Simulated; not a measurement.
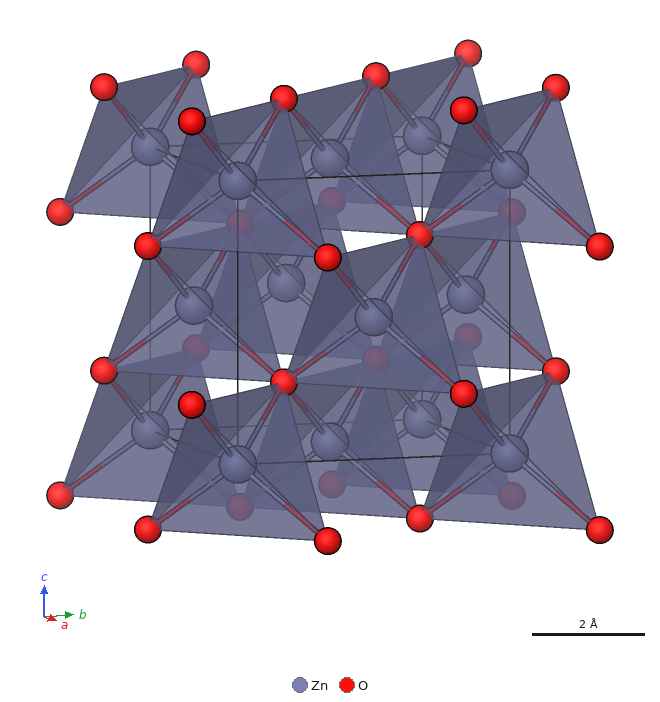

**Figure 1.** The input geometry (polyhedral view of the cell 4 times as large as that of the calculation, set on its symmetry axes, seen slightly off an axis; polyhedra are completed across the faces of the cell).

# Geometry relaxation, with input and output: ZnO (part 1 of 2)

System: ZnO (F-43m, 2 atoms in the cell).
Method: DFT PBEsol, scalar-relativistic, plane waves, PAW, no spin polarisation.

The structure was made by swapping elements on the sites of another compound; it need not be a known phase. It belongs to a series of runs on one base structure; here: Hg -> Zn, Te -> O on all its sites, cell and atoms relaxed.

### The input
```yaml
crystal:
  lattice:
    - [0.0, 2.5690817186, 2.5690817186]
    - [2.5690817186, 0.0, 2.5690817186]
    - [2.5690817186, 2.5690817186, 0.0]
  atoms:
    - { symbol: Zn, position: [0.0, 0.0, 0.0] }
    - { symbol: O, position: [0.25, 0.25, 0.25] }
basis:
  ecutwfc: 420
kpoints:
  mp_grid: { grid: [6, 6, 6] }
hamiltonian:
  xc: pbesol
scf:
  occupations: { method: gaussian, width: 0.1 }
output:
  forces: true
  stress: true
  eigenvalues: true
relax:
  adjacent_minimum: "off"
  f_tol: 0.05
  max_steps: 60
  cell: { stress_tol: 0.5 }
```

Run as:
```bash
dft run input.yaml --threads 1 --pin off --max-ram 2560MiB --backend cpu --events-out ev --progress --plain --runs-dir out
```

### The program's output
```
Engine: dft, x86_64-unknown-linux-gnu
Pseudopotentials: kind: paw
Pseudopotential: Zn, paw, valence charge 12, recommended cutoff 420 eV (normal), Zn.paw
Pseudopotential: O, paw, valence charge 6, recommended cutoff 420 eV (normal), O.paw
Functional definition: PBEsol
  exchange = pbesol_x
  correlation = pbesol_c
Crystal: 2 atoms, lattice volume = 33.913 Å³
Basis set: ecut = 420 eV, 645 PW (Γ), exchange–correlation on 50×50×50 points (8 copies of the dense FFT grid, shifted against one another)
Bands: 13, of which v1, the nominal top of the filled ones, is band 9 counted from 1 (8 counted from 0)
Symmetry: 24 space group operations
Space group: F-43m (ITA 216), of the structure as read, at distance tolerance 3.2e-5 Å
k-points: 16 of 216 (time reversal used)
Non-local potential: Zn, projectors of the file, l = 0: 2, l = 1: 2, l = 2: 3, l = 3: 1
Non-local potential: O, projectors of the file, l = 0: 2, l = 1: 2, l = 2: 1
PAW form: soft (Blöchl's): semilocal exchange-correlation on the pseudo side does not see the compensation charge
PAW frozen core: Zn, regenerated for the run's functional, and the local potential with it (the file was generated under x = pbe(κ = 0.804, μ = 0.2195149727645171), c = pbe(β = 0.06672455060314922))
PAW frozen core: O, regenerated for the run's functional, and the local potential with it (the file was generated under x = pbe(κ = 0.804, μ = 0.2195149727645171), c = pbe(β = 0.06672455060314922))
PAW one-centre angular grid: Zn, 590 points (default); XC on 64 Gauss nodes
PAW one-centre angular grid: O, 110 points (default); XC on 64 Gauss nodes
Initial density: superposition of atomic densities (neutral atoms: chi_scale 0, normalization atom), corrected by the library's trained network
Initial wavefunctions: pseudopotential atomic-orbital guess
Functional: x = pbesol(κ = 0.804, μ = 0.12345679012345678), c = pbesol(β = 0.046)
SCF iter   1: F=—  HF=-3841.068236 eV  |F-HF|=—  |Δ(HF+E_count)|=         —  Δρ=1.66e-2  dr2=8.58e-2  ethr=1.77e-3  ⟨swp⟩=5.2  Hψ=1111  notcnv=0
preconditioner: auto → none  [insulator: Δε(μ)=1.469 eV  Ē_g=12.817 eV  σ=0.100 eV  W_gap=0.73  n_scr=14 (ndim 8)  ℏωp=27.1 eV  f_vac=0.109  D(μ)=0.20/eV (n_scr^D=0)  ε∞_Penn≈5.5]
SCF iter   2: F=—  HF=-3841.070472 eV  |F-HF|=—  |Δ(HF+E_count)|=   2.24e-3  Δρ=1.69e-2  dr2=9.19e-2  ethr=4.77e-4  ⟨swp⟩=2.0  Hψ=541  notcnv=0
SCF iter   3: F=—  HF=-3841.050356 eV  |F-HF|=—  |Δ(HF+E_count)|=   2.01e-2  Δρ=5.10e-4  dr2=4.79e-5  ethr=4.77e-4  ⟨swp⟩=2.0  Hψ=295  notcnv=0
SCF iter   4: F=—  HF=-3841.050391 eV  |F-HF|=—  |Δ(HF+E_count)|=   3.52e-5  Δρ=3.13e-4  dr2=2.52e-5  ethr=2.66e-7  ⟨swp⟩=2.0  Hψ=456  notcnv=0
SCF iter   5: F=—  HF=-3841.050418 eV  |F-HF|=—  |Δ(HF+E_count)|=   2.71e-5  Δρ=5.99e-5  dr2=8.29e-7  ethr=1.40e-7  ⟨swp⟩=2.3  Hψ=342  notcnv=0
SCF iter   6: F=-3841.050419 eV  HF=-3841.050419 eV  |F-HF|=4.03e-8  |Δ(HF+E_count)|=   9.10e-8  Δρ=1.12e-5  dr2=2.33e-8  ethr=5.56e-10  ⟨swp⟩=5.3  Hψ=988  notcnv=0
SCF 1 converged in 6 iterations: F = -3841.050419 eV  dr2 = 2.33e-8
  greatest PAW one-centre occupation: 0.987 electrons in one spin orbital (limit 2), on the Zn atom at site 0 (counted from 0), in its partial waves of l = 2
relax step   1: F+E_penalty+E_count = -3841.05041855 eV  Δ(F+E_penalty+E_count) = +0.000e0 eV  max|allowed force component| = 1.180e-16 eV/Å  Δτ_max = 0.0000 Å  P = -23.437 GPa  Ω = 33.913 Å³  (6 SCF iters, dr2 threshold 1.00e-7 eV, accepted)
Crystal: 2 atoms, lattice volume = 29.191 Å³
Basis set: ecut = 420 eV, 537 PW (Γ), exchange–correlation on 50×50×50 points (8 copies of the dense FFT grid, shifted against one another)
Initial density: handed on by an earlier stage of this run
Initial wavefunctions: those handed on with the density
iter 1 solved again at ethr=1.50e-4 eV; its pass at ethr=3.10e-3 eV (dr2=2.70e-2 eV) is discarded
SCF iter   1: F=—  HF=-3841.712178 eV  |F-HF|=—  |Δ(HF+E_count)|=         —  Δρ=9.83e-3  dr2=2.64e-2  ethr=1.50e-4  ⟨swp⟩=1.1  Hψ=1497  notcnv=0
preconditioner: auto → none  [insulator: Δε(μ)=0.360 eV  Ē_g=13.930 eV  σ=0.100 eV  W_gap=0.99  n_scr=8 (ndim 8)  ℏωp=29.2 eV  f_vac=0.028  D(μ)=0.01/eV (n_scr^D=0)  ε∞_Penn≈5.4]
SCF iter   2: F=—  HF=-3841.704905 eV  |F-HF|=—  |Δ(HF+E_count)|=   7.27e-3  Δρ=4.91e-3  dr2=2.09e-3  ethr=1.47e-4  ⟨swp⟩=2.0  Hψ=396  notcnv=0
SCF iter   3: F=—  HF=-3841.703427 eV  |F-HF|=—  |Δ(HF+E_count)|=   1.48e-3  Δρ=1.76e-3  dr2=6.86e-4  ethr=1.16e-5  ⟨swp⟩=2.0  Hψ=463  notcnv=0
SCF iter   4: F=—  HF=-3841.703584 eV  |F-HF|=—  |Δ(HF+E_count)|=   1.57e-4  Δρ=1.16e-3  dr2=3.11e-4  ethr=3.81e-6  ⟨swp⟩=2.0  Hψ=330  notcnv=0
SCF iter   5: F=—  HF=-3841.703566 eV  |F-HF|=—  |Δ(HF+E_count)|=   1.81e-5  Δρ=4.66e-4  dr2=2.52e-5  ethr=1.73e-6  ⟨swp⟩=2.5  Hψ=326  notcnv=0
SCF iter   6: F=—  HF=-3841.703574 eV  |F-HF|=—  |Δ(HF+E_count)|=   8.62e-6  Δρ=9.74e-5  dr2=1.26e-6  ethr=1.40e-7  ⟨swp⟩=2.0  Hψ=311  notcnv=0
SCF iter   7: F=-3841.703575 eV  HF=-3841.703575 eV  |F-HF|=1.12e-9  |Δ(HF+E_count)|=   4.70e-7  Δρ=1.15e-5  dr2=1.89e-8  ethr=1.11e-9  ⟨swp⟩=5.2  Hψ=1072  notcnv=0
SCF 2 converged in 7 iterations: F = -3841.703575 eV  dr2 = 1.89e-8
relax step   2: F+E_penalty+E_count = -3841.70357466 eV  Δ(F+E_penalty+E_count) = -6.532e-1 eV  max|allowed force component| = 2.776e-17 eV/Å  Δτ_max = 0.0000 Å  P = -18.993 GPa  Ω = 29.191 Å³  energy of the carried Pulay correction = +1.413e-2 eV  (7 SCF iters, dr2 threshold 2.00e-7 eV, accepted)
Crystal: 2 atoms, lattice volume = 24.929 Å³
Basis set: ecut = 420 eV, 531 PW (Γ), exchange–correlation on 50×50×50 points (8 copies of the dense FFT grid, shifted against one another)
iter 1 solved again at ethr=1.72e-4 eV; its pass at ethr=3.10e-3 eV (dr2=3.09e-2 eV) is discarded
SCF iter   1: F=—  HF=-3842.097627 eV  |F-HF|=—  |Δ(HF+E_count)|=         —  Δρ=1.15e-2  dr2=3.06e-2  ethr=1.72e-4  ⟨swp⟩=1.0  Hψ=1576  notcnv=0
preconditioner: auto → none  [insulator: Δε(μ)=0.644 eV  Ē_g=15.019 eV  σ=0.100 eV  W_gap=1.00  n_scr=8 (ndim 8)  ℏωp=31.6 eV  f_vac=0.008  D(μ)=0.00/eV (n_scr^D=0)  ε∞_Penn≈5.4]
SCF iter   2: F=—  HF=-3842.089333 eV  |F-HF|=—  |Δ(HF+E_count)|=   8.29e-3  Δρ=5.15e-3  dr2=4.03e-3  ethr=1.70e-4  ⟨swp⟩=2.0  Hψ=392  notcnv=0
SCF iter   3: F=—  HF=-3842.088426 eV  |F-HF|=—  |Δ(HF+E_count)|=   9.07e-4  Δρ=1.80e-3  dr2=8.81e-4  ethr=2.24e-5  ⟨swp⟩=2.1  Hψ=428  notcnv=0
SCF iter   4: F=—  HF=-3842.088484 eV  |F-HF|=—  |Δ(HF+E_count)|=   5.85e-5  Δρ=5.83e-4  dr2=4.17e-5  ethr=4.89e-6  ⟨swp⟩=2.4  Hψ=393  notcnv=0
SCF iter   5: F=—  HF=-3842.088497 eV  |F-HF|=—  |Δ(HF+E_count)|=   1.30e-5  Δρ=4.73e-5  dr2=3.73e-7  ethr=2.32e-7  ⟨swp⟩=2.3  Hψ=327  notcnv=0
SCF iter   6: F=-3842.088497 eV  HF=-3842.088497 eV  |F-HF|=8.49e-9  |Δ(HF+E_count)|=   1.99e-8  Δρ=8.00e-6  dr2=6.21e-9  ethr=1.11e-9  ⟨swp⟩=5.4  Hψ=1086  notcnv=0
SCF 3 converged in 6 iterations: F = -3842.088497 eV  dr2 = 6.21e-9
relax step   3: F+E_penalty+E_count = -3842.08849724 eV  Δ(F+E_penalty+E_count) = -3.849e-1 eV  max|allowed force component| = 5.262e-17 eV/Å  Δτ_max = 0.0000 Å  P = -6.852 GPa  Ω = 24.929 Å³  energy of the carried Pulay correction = +2.883e-2 eV  (6 SCF iters, dr2 threshold 2.00e-7 eV, accepted)
Crystal: 2 atoms, lattice volume = 23.036 Å³
Basis set: ecut = 420 eV, 459 PW (Γ), exchange–correlation on 50×50×50 points (8 copies of the dense FFT grid, shifted against one another)
iter 1 solved again at ethr=5.64e-5 eV; its pass at ethr=3.10e-3 eV (dr2=1.02e-2 eV) is discarded
SCF iter   1: F=—  HF=-3842.121056 eV  |F-HF|=—  |Δ(HF+E_count)|=         —  Δρ=7.02e-3  dr2=1.01e-2  ethr=5.64e-5  ⟨swp⟩=1.2  Hψ=1570  notcnv=0
preconditioner: auto → none  [insulator: Δε(μ)=0.705 eV  Ē_g=15.542 eV  σ=0.100 eV  W_gap=1.00  n_scr=8 (ndim 8)  ℏωp=32.8 eV  f_vac=0.006  D(μ)=0.00/eV (n_scr^D=0)  ε∞_Penn≈5.5]
SCF iter   2: F=—  HF=-3842.118518 eV  |F-HF|=—  |Δ(HF+E_count)|=   2.54e-3  Δρ=2.99e-3  dr2=1.45e-3  ethr=5.62e-5  ⟨swp⟩=2.3  Hψ=357  notcnv=0
SCF iter   3: F=—  HF=-3842.118321 eV  |F-HF|=—  |Δ(HF+E_count)|=   1.97e-4  Δρ=8.70e-4  dr2=2.09e-4  ethr=8.06e-6  ⟨swp⟩=2.0  Hψ=325  notcnv=0
SCF iter   4: F=—  HF=-3842.118318 eV  |F-HF|=—  |Δ(HF+E_count)|=   3.43e-6  Δρ=3.39e-4  dr2=1.24e-5  ethr=1.16e-6  ⟨swp⟩=2.4  Hψ=369  notcnv=0
SCF iter   5: F=—  HF=-3842.118329 eV  |F-HF|=—  |Δ(HF+E_count)|=   1.14e-5  Δρ=1.95e-5  dr2=3.86e-8  ethr=6.88e-8  ⟨swp⟩=2.2  Hψ=352  notcnv=0
SCF iter   6: F=-3842.118329 eV  HF=-3842.118329 eV  |F-HF|=1.74e-9  |Δ(HF+E_count)|=   5.06e-9  Δρ=3.37e-6  dr2=9.19e-10  ethr=2.15e-10  ⟨swp⟩=2.8  Hψ=825  notcnv=0
SCF 4 converged in 6 iterations: F = -3842.118329 eV  dr2 = 9.19e-10
relax step   4: F+E_penalty+E_count = -3842.11832889 eV  Δ(F+E_penalty+E_count) = -2.983e-2 eV  max|allowed force component| = 2.082e-17 eV/Å  Δτ_max = 0.0000 Å  P = +3.799 GPa  Ω = 23.036 Å³  energy of the carried Pulay correction = +3.607e-2 eV  (6 SCF iters, dr2 threshold 2.00e-7 eV, accepted)
Crystal: 2 atoms, lattice volume = 23.609 Å³
iter 1 solved again at ethr=6.73e-6 eV; its pass at ethr=3.10e-3 eV (dr2=1.21e-3 eV) is discarded
SCF iter   1: F=—  HF=-3842.123147 eV  |F-HF|=—  |Δ(HF+E_count)|=         —  Δρ=2.32e-3  dr2=1.14e-3  ethr=6.73e-6  ⟨swp⟩=1.1  Hψ=1454  notcnv=0
preconditioner: auto → none  [insulator: Δε(μ)=0.571 eV  Ē_g=15.244 eV  σ=0.100 eV  W_gap=1.00  n_scr=8 (ndim 8)  ℏωp=32.4 eV  f_vac=0.015  D(μ)=0.00/eV (n_scr^D=0)  ε∞_Penn≈5.5]
SCF iter   2: F=—  HF=-3842.122919 eV  |F-HF|=—  |Δ(HF+E_count)|=   2.29e-4  Δρ=1.39e-3  dr2=2.41e-4  ethr=6.33e-6  ⟨swp⟩=2.0  Hψ=352  notcnv=0
SCF iter   3: F=—  HF=-3842.122852 eV  |F-HF|=—  |Δ(HF+E_count)|=   6.69e-5  Δρ=3.94e-4  dr2=1.99e-5  ethr=1.34e-6  ⟨swp⟩=2.0  Hψ=329  notcnv=0
SCF iter   4: F=—  HF=-3842.122867 eV  |F-HF|=—  |Δ(HF+E_count)|=   1.51e-5  Δρ=2.07e-4  dr2=8.38e-6  ethr=1.10e-7  ⟨swp⟩=2.0  Hψ=344  notcnv=0
SCF iter   5: F=—  HF=-3842.122864 eV  |F-HF|=—  |Δ(HF+E_count)|=   3.22e-6  Δρ=6.37e-5  dr2=4.93e-7  ethr=4.66e-8  ⟨swp⟩=2.0  Hψ=333  notcnv=0
SCF iter   6: F=-3842.122864 eV  HF=-3842.122864 eV  |F-HF|=2.70e-9  |Δ(HF+E_count)|=   3.94e-9  Δρ=6.69e-6  dr2=5.66e-9  ethr=1.11e-9  ⟨swp⟩=5.2  Hψ=1056  notcnv=0
SCF 5 converged in 6 iterations: F = -3842.122864 eV  dr2 = 5.66e-9
relax step   5: F+E_penalty+E_count = -3842.12286353 eV  Δ(F+E_penalty+E_count) = -4.535e-3 eV  max|allowed force component| = 1.850e-17 eV/Å  Δτ_max = 0.0000 Å  P = +0.075 GPa  Ω = 23.609 Å³  energy of the carried Pulay correction = +3.383e-2 eV  (6 SCF iters, dr2 threshold 2.00e-7 eV, accepted)
Basis set: ecut = 420 eV, 459 PW (Γ), exchange–correlation on 48×48×48 points (8 copies of the dense FFT grid, shifted against one another)
Initial wavefunctions: pseudopotential atomic-orbital guess (no wavefunctions were taken with the density)
iter 1 solved again at ethr=2.68e-7 eV; its pass at ethr=3.10e-3 eV (dr2=4.83e-5 eV) is discarded
SCF iter   1: F=—  HF=-3842.112741 eV  |F-HF|=—  |Δ(HF+E_count)|=         —  Δρ=1.07e-3  dr2=4.58e-5  ethr=2.68e-7  ⟨swp⟩=2.8  Hψ=1629  notcnv=0
preconditioner: auto → none  [insulator: Δε(μ)=0.594 eV  Ē_g=15.267 eV  σ=0.100 eV  W_gap=1.00  n_scr=8 (ndim 8)  ℏωp=32.4 eV  f_vac=0.014  D(μ)=0.00/eV (n_scr^D=0)  ε∞_Penn≈5.5]
SCF iter   2: F=—  HF=-3842.112767 eV  |F-HF|=—  |Δ(HF+E_count)|=   2.60e-5  Δρ=7.23e-4  dr2=4.78e-5  ethr=2.54e-7  ⟨swp⟩=2.0  Hψ=346  notcnv=0
SCF iter   3: F=—  HF=-3842.112778 eV  |F-HF|=—  |Δ(HF+E_count)|=   1.09e-5  Δρ=3.29e-4  dr2=1.56e-5  ethr=2.54e-7  ⟨swp⟩=2.0  Hψ=331  notcnv=0
SCF iter   4: F=—  HF=-3842.112773 eV  |F-HF|=—  |Δ(HF+E_count)|=   5.49e-6  Δρ=5.42e-5  dr2=3.63e-7  ethr=8.69e-8  ⟨swp⟩=2.0  Hψ=338  notcnv=0
SCF iter   5: F=—  HF=-3842.112773 eV  |F-HF|=—  |Δ(HF+E_count)|=   6.63e-7  Δρ=2.08e-5  dr2=2.54e-8  ethr=2.02e-9  ⟨swp⟩=2.2  Hψ=337  notcnv=0
SCF iter   6: F=-3842.112773 eV  HF=-3842.112773 eV  |F-HF|=2.73e-10  |Δ(HF+E_count)|=   2.74e-8  Δρ=1.96e-6  dr2=2.02e-10  ethr=1.11e-11  ⟨swp⟩=2.8  Hψ=830  notcnv=0
SCF 6 converged in 6 iterations: F = -3842.112773 eV  dr2 = 2.02e-10
```

Timing: the PBEsol cell relaxation behind this (2 atoms in its input) took 5.2 s on one thread of AMD EPYC 7R43 (Zen 3), with a peak memory of 0.35 GiB. The host was shared, so the time is rough. The program was a development build.
